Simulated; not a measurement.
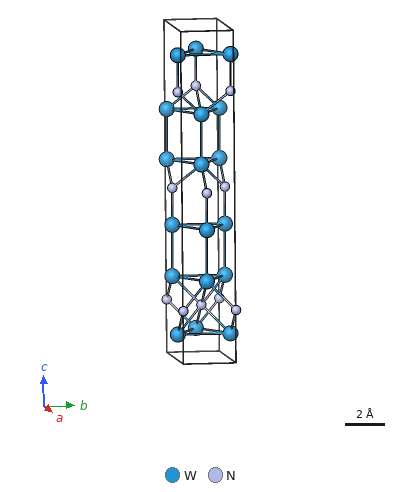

The structure (ball-and-stick view of the cell 2 times as large as that of the calculation, set on its symmetry axes, seen slightly off an axis). An atom can appear more than once, as a periodic image.

## W2N: a changed input and its effect

System: W2N (9 atoms in the cell, total charge −1).
Method of run A: DFT, PBEsol, plane waves, PAW, no spin polarisation.

The structure derives from a Materials Project entry. Text and figures count atoms from 1; the logs count them from 0 in places.

### The input, run A
```yaml
crystal:
  lattice:
    - [-2.802464312, 0.0, 0.0]
    - [-1.401232156, -2.4270052874, 0.0]
    - [-0.7007562012, -0.4045817814, 17.4516838862]
  atoms:
    - { symbol: W, position: [-0.1226712559, -0.1226712559, 0.7358803594] }
    - { symbol: W, position: [-0.0973560741, 0.9026439259, 0.5840196406] }
    - { symbol: W, position: [0.1795579663, 0.1795579663, 0.9224677086] }
    - { symbol: W, position: [0.6004147037, 0.6004147037, 0.3974322914] }
    - { symbol: W, position: [0.320404619, 0.320404619, 0.0775567747] }
    - { symbol: W, position: [0.626268051, 0.626268051, 0.2423432253] }
    - { symbol: "N", position: [0.973336335, -0.026663665, 0.15995] }
    - { symbol: "N", position: [0.1982006567, 0.1982006567, 0.8106339332] }
    - { symbol: "N", position: [0.5817720133, 0.5817720133, 0.5092660668] }
basis:
  ecutwfc: 420
kpoints:
  mp_grid: { grid: [16, 16, 3] }
hamiltonian:
  xc: pbesol
scf:
  occupations: { method: gaussian, width: 0.15 }
output:
  forces: true
  eigenvalues: true
  stress: true
total_charge: -1
accuracy: high
```

Launched with:
```bash
dft run input.yaml --threads 2 --pin off --max-ram 5120MiB --backend cpu --events-out ev --progress --plain --runs-dir out
```

Hardware: 2 threads of Intel Xeon (Sapphire Rapids), 32 GiB of memory available, shared host.

### Output, shortened to warnings, some set-up lines, iterations and results (run A)
```
Basis set: ecut = 420 eV, 2355 PW (Γ), exchange–correlation on 48×48×270 points (8 copies of the dense FFT grid, shifted against one another)
Symmetry: 2 space group operations
k-points: 209 of 768 (time reversal used)
Initial density: superposition of atomic densities (neutral atoms scaled as one to the charged cell's electrons: chi_scale 0, normalization atom), corrected by the library's trained network
[...]
SCF iter   1: F=—  HF=-62652.496480 eV  |F-HF|=—  |Δ(HF+E_count)|=         —  Δρ=2.92e-2  dr2=8.79e0  ethr=1.77e-3  ⟨swp⟩=4.8  Hψ=47131  notcnv=0
SCF iter   2: F=—  HF=-62652.185621 eV  |F-HF|=—  |Δ(HF+E_count)|=   3.11e-1  Δρ=1.44e-2  dr2=3.21e0  ethr=1.77e-3  ⟨swp⟩=2.0  Hψ=15729  notcnv=0  defer=475
SCF iter   3: F=—  HF=-62652.055271 eV  |F-HF|=—  |Δ(HF+E_count)|=   1.30e-1  Δρ=2.26e-3  dr2=9.79e-2  ethr=1.77e-3  ⟨swp⟩=2.1  Hψ=13673  notcnv=0  defer=475
SCF iter   4: F=—  HF=-62652.052762 eV  |F-HF|=—  |Δ(HF+E_count)|=   2.51e-3  Δρ=1.07e-3  dr2=1.30e-2  ethr=9.79e-5  ⟨swp⟩=1.2  Hψ=14337  notcnv=0  defer=463
SCF iter   5: F=—  HF=-62652.052059 eV  |F-HF|=—  |Δ(HF+E_count)|=   7.03e-4  Δρ=2.46e-4  dr2=3.96e-4  ethr=1.30e-5  ⟨swp⟩=1.5  Hψ=13259  notcnv=0  defer=460
SCF iter   6: F=—  HF=-62652.052060 eV  |F-HF|=—  |Δ(HF+E_count)|=   1.03e-6  Δρ=8.08e-5  dr2=3.80e-5  ethr=3.96e-7  ⟨swp⟩=2.0  Hψ=15695  notcnv=0  defer=460
SCF iter   7: F=—  HF=-62652.052132 eV  |F-HF|=—  |Δ(HF+E_count)|=   7.26e-5  Δρ=3.74e-5  dr2=3.03e-6  ethr=3.80e-8  ⟨swp⟩=2.0  Hψ=15746  notcnv=0  defer=460
SCF iter   8: F=—  HF=-62652.052132 eV  |F-HF|=—  |Δ(HF+E_count)|=   4.76e-7  Δρ=9.04e-6  dr2=3.59e-7  ethr=3.03e-9  ⟨swp⟩=2.0  Hψ=16794  notcnv=0  defer=460
SCF iter   9: F=-62652.052132 eV  HF=-62652.052132 eV  |F-HF|=2.40e-8  |Δ(HF+E_count)|=   5.02e-8  Δρ=2.44e-6  dr2=2.96e-8  ethr=1.00e-10  ⟨swp⟩=11.1  Hψ=47126  notcnv=0
SCF iter  10: F=—  HF=-62652.052132 eV  |F-HF|=—  |Δ(HF+E_count)|=   2.07e-9  Δρ=5.65e-7  dr2=8.92e-10  ethr=2.96e-11  ⟨swp⟩=2.1  Hψ=14625  notcnv=0
SCF iter  11: F=-62652.052132 eV  HF=-62652.052132 eV  |F-HF|=5.82e-11  |Δ(HF+E_count)|=  9.46e-11  Δρ=1.77e-7  dr2=7.17e-11  ethr=1.00e-12  ⟨swp⟩=5.0  Hψ=44666  notcnv=0
SCF 1 converged in 11 iterations: F = -62652.052132 eV  dr2 = 7.17e-11
SCF converged after 11 iterations
Free energy (F): -62652.052132 eV
Harris-Foulkes:  -62652.052132 eV  (|F-HF|=5.82e-11)
Internal energy: -62651.992139 eV  (E = F + TS)
E sigma→0 (E₀):  -62652.022135 eV
Entropy (-TS):   -0.059993 eV (-6.666 meV/atom)
Fermi energy:    19.850095 eV
--- Per-component energies (eV) ---
  E_band       = -570.762281
  E_kinetic    = 3122.804166
  E_local      = -4714.089185  (includes V_loc(G=0)·N_el)
  E_nonlocal   = 164.134462
  E_hartree    = 1676.805623
  E_xc         = -1779.711425
  E_vxc        = -1672.664600  (∫ρ·V_xc dr)
  E_paw        = -50987.661720  (= ΣΔE_a)
  E_vpaw       = -824.558331  (= ΣTr[D̂ρ^β])
  E_aug_tail   = -0.000081  (compensation charges beyond the density's cutoff)
  E_ewald      = -10135.689028
  E_core_change = 1.415050  (= ΣΔE_core)
  E_smearing   = -0.059993  (= −TS)
  E_closure    = 0.000000  (closes the sum)
  E_deformation_potential = -27.341129  (in the stress; not in F)
  Σ components = -62652.052132   (vs F -62652.052132, Δ=0.00e0)
--- Forces (eV/Å), atoms counted from 1 ---
  atom   1  W     -0.10765190    -0.06215285    -0.14801803
  atom   2  W     -0.02887525    -0.01667114     0.08785370
  atom   3  W      1.33029930     0.76804866     1.25259985
  atom   4  W      0.01031441     0.00595503    -0.34363620
  atom   5  W     -0.84279479    -0.48658780    -0.99597057
  atom   6  W     -0.02405885    -0.01389038     0.20501817
  atom   7  N     -0.13187622    -0.07613877    -0.31692856
  atom   8  N     -0.19838565    -0.11453801     0.25783049
  atom   9  N     -0.00697099    -0.00402470     0.00125122
  max |Σ_I F_I| component: 6.88e-8 eV/Å
--- Stress (GPa, compression-positive) ---
       -6.944269      -0.168954      -2.779537
       -0.168954      -6.749177      -1.604767
       -2.779537      -1.604767      -5.612213
  P = ⅓ Tr σ = -6.4352 GPa (-64.352 kbar)
```

For run B the input was changed thus:
```diff
-total_charge: -1
-accuracy: high
```

How does run B compare with run A?

The total energies belong to different systems, so their difference says nothing on which is more stable or more accurate. The pressure goes from −6.44 to −1.61 GPa. The largest force goes from 1.982 to 1.802 eV/Å. A charged cell is computed with a uniform neutralising background, so its energy and pressure depend on the cell and aren't those of a real crystal. The SCF takes 9 iterations against 11.

### Output, shortened to warnings, some set-up lines, iterations and results (run B)
```
Basis set: ecut = 420 eV, 2355 PW (Γ), exchange–correlation on 40×40×240 points (8 copies of the dense FFT grid, shifted against one another)
Symmetry: 2 space group operations
k-points: 209 of 768 (time reversal used)
Initial density: superposition of atomic densities (neutral atoms: chi_scale 0, normalization atom), corrected by the library's trained network
[...]
SCF iter   1: F=—  HF=-62672.152769 eV  |F-HF|=—  |Δ(HF+E_count)|=         —  Δρ=2.65e-2  dr2=6.84e0  ethr=1.77e-3  ⟨swp⟩=4.8  Hψ=47093  notcnv=0
SCF iter   2: F=—  HF=-62671.904094 eV  |F-HF|=—  |Δ(HF+E_count)|=   2.49e-1  Δρ=1.27e-2  dr2=2.08e0  ethr=1.77e-3  ⟨swp⟩=1.0  Hψ=14425  notcnv=0  defer=66
SCF iter   3: F=—  HF=-62671.807431 eV  |F-HF|=—  |Δ(HF+E_count)|=   9.67e-2  Δρ=1.79e-3  dr2=2.36e-2  ethr=1.77e-3  ⟨swp⟩=1.5  Hψ=12755  notcnv=0  defer=66
SCF iter   4: F=—  HF=-62671.806033 eV  |F-HF|=—  |Δ(HF+E_count)|=   1.40e-3  Δρ=7.90e-4  dr2=2.21e-3  ethr=2.38e-5  ⟨swp⟩=1.9  Hψ=15051  notcnv=0  defer=234
SCF iter   5: F=—  HF=-62671.805691 eV  |F-HF|=—  |Δ(HF+E_count)|=   3.42e-4  Δρ=1.76e-4  dr2=2.46e-4  ethr=2.23e-6  ⟨swp⟩=2.0  Hψ=15885  notcnv=0  defer=237
SCF iter   6: F=—  HF=-62671.805673 eV  |F-HF|=—  |Δ(HF+E_count)|=   1.85e-5  Δρ=6.31e-5  dr2=3.04e-5  ethr=2.49e-7  ⟨swp⟩=2.0  Hψ=14801  notcnv=0  defer=237
SCF iter   7: F=—  HF=-62671.805679 eV  |F-HF|=—  |Δ(HF+E_count)|=   5.90e-6  Δρ=2.75e-5  dr2=5.16e-6  ethr=3.07e-8  ⟨swp⟩=2.0  Hψ=14365  notcnv=0  defer=494
SCF iter   8: F=—  HF=-62671.805678 eV  |F-HF|=—  |Δ(HF+E_count)|=   2.57e-7  Δρ=6.49e-6  dr2=6.42e-7  ethr=5.22e-9  ⟨swp⟩=2.0  Hψ=13854  notcnv=0  defer=494
SCF iter   9: F=-62671.805678 eV  HF=-62671.805678 eV  |F-HF|=1.91e-8  |Δ(HF+E_count)|=   2.64e-8  Δρ=1.91e-6  dr2=2.14e-8  ethr=1.01e-10  ⟨swp⟩=11.2  Hψ=48322  notcnv=0
SCF 1 converged in 9 iterations: F = -62671.805678 eV  dr2 = 2.14e-8
SCF converged after 9 iterations
Free energy (F): -62671.805678 eV
Harris-Foulkes:  -62671.805678 eV  (|F-HF|=1.91e-8)
Internal energy: -62671.742860 eV  (E = F + TS)
E sigma→0 (E₀):  -62671.774269 eV
Entropy (-TS):   -0.062819 eV (-6.980 meV/atom)
Fermi energy:    19.659070 eV
--- Per-component energies (eV) ---
  E_band       = -593.992815
  E_kinetic    = 3094.167213
  E_local      = -4709.007709  (includes V_loc(G=0)·N_el)
  E_nonlocal   = 159.229439
  E_hartree    = 1668.986539
  E_xc         = -1766.704124
  E_vxc        = -1655.823189  (∫ρ·V_xc dr)
  E_paw        = -50984.140157  (= ΣΔE_a)
  E_vpaw       = -820.531723  (= ΣTr[D̂ρ^β])
  E_aug_tail   = -0.000082  (compensation charges beyond the density's cutoff)
  E_ewald      = -10135.689028
  E_core_change = 1.415050  (= ΣΔE_core)
  E_smearing   = -0.062819  (= −TS)
  E_closure    = -0.000000  (closes the sum)
  Σ components = -62671.805678   (vs F -62671.805678, Δ=0.00e0)
--- Forces (eV/Å), atoms counted from 1 ---
  atom   1  W     -0.08367607    -0.04831040    -0.15194919
  atom   2  W     -0.03381617    -0.01952378     0.04802017
  atom   3  W      1.28322921     0.74087273     1.02575835
  atom   4  W      0.02721581     0.01571305     0.01000243
  atom   5  W     -0.84727300    -0.48917330    -0.85749014
  atom   6  W     -0.03088645    -0.01783230    -0.03842646
  atom   7  N     -0.10973132    -0.06335341    -0.24690498
  atom   8  N     -0.18600849    -0.10739205     0.19925248
  atom   9  N     -0.01905297    -0.01100024     0.01174723
  max |Σ_I F_I| component: 9.89e-6 eV/Å
--- Stress (GPa, compression-positive) ---
       -0.484252      -0.111649      -2.774162
       -0.111649      -0.355330      -1.601663
       -2.774162      -1.601663      -3.993170
  P = ⅓ Tr σ = -1.6109 GPa (-16.109 kbar)
```

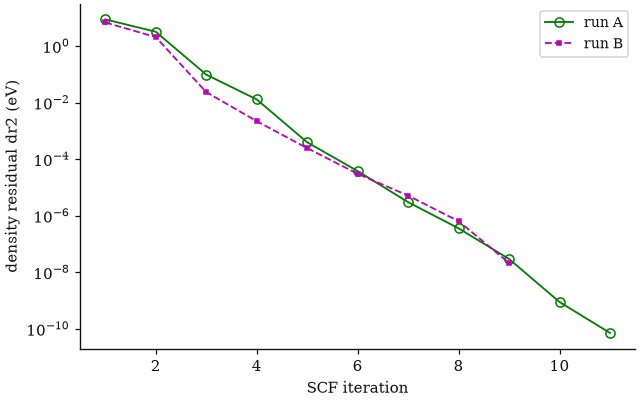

Convergence of the two runs: density residual dr2 against the SCF iteration. Run A takes 11 iterations in all, and run B takes 9.

### The two runs side by side

| quantity | run A | run B |
| --- | --- | --- |
| outcome | converged | converged |
| free energy per atom (eV) | −6961.3391 | −6963.5340 |
| energy per atom, smearing taken to zero (eV) | −6961.3358 | −6963.5305 |
| gap on the mesh (eV) | 0.00 | 0.00 |
| pressure (GPa) | −6.44 | −1.61 |
| largest force (eV/Å) | 1.982 | 1.802 |
| SCF iterations | 11 | 9 |
| irreducible k-points | 209 | 209 |
| plane waves at Γ | 2355 | 2355 |
| wall time (shared host) | 46 s | 40 s |

For both runs: Spin–orbit coupling is left out, which matters for W. For run A: The cell is charged and computed with a neutralising background, so its energy and pressure depend on the cell and aren't those of a real crystal. For run B: The cell holds an odd number of electrons but the run has no spin polarisation.
